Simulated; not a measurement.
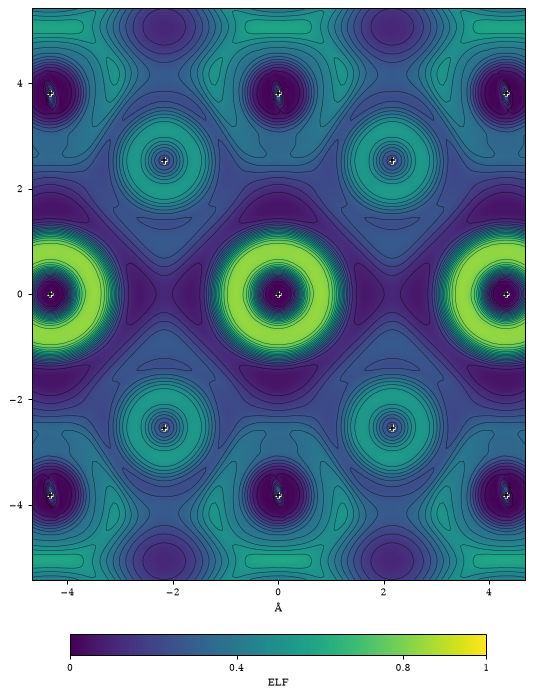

The electron localisation function on a plane through atoms (crosses mark nuclei in the plane).

All numbers below come from an electronic-structure code, DFT PBEsol, scalar-relativistic, plane waves, PAW.

Candidates:
A. TiO$_{2}$, a = 4.59 Å, b = 4.59 Å, c = 2.94 Å, α = 90.00°, β = 90.00°, γ = 90.00°. Space group P4₂/mnm; computed without spin polarisation.
B. LaGe$_{2}$Pd$_{2}$, a = 4.33 Å, b = 4.33 Å, c = 10.14 Å, α = 90.00°, β = 90.00°, γ = 90.00°. Space group I4/mmm; a structure from a database of computed crystals, not necessarily the ambient phase; computed without spin polarisation.
C. Bi$_{2}$Te$_{2}$Se, a = 4.29 Å, b = 4.29 Å, c = 29.83 Å, α = 90.00°, β = 90.00°, γ = 120.00°. Space group R-3m; a structure from a database of computed crystals, not necessarily the ambient phase.

Q: Which system is this?

A: Candidate B: LaGe$_{2}$Pd$_{2}$ on the (100) plane of the conventional cell, which holds La, Ge and Pd. Ge–Pd (2.51 Å): the ELF is about 0.30 at the midpoint; no localised pair shows between them. La–Pd (3.33 Å): the ELF is about 0.15 at the midpoint (no localised pair shows between them).

Time and hardware: 3 timed runs behind this (PBEsol cell relaxation; inputs of 5 to 6 atoms) took 16 s to 2.3 min of wall time each, on 2 threads of various AMD EPYC, Arm Neoverse and Intel Xeon processors. The hosts were shared, so the times are rough. The program was a development build.
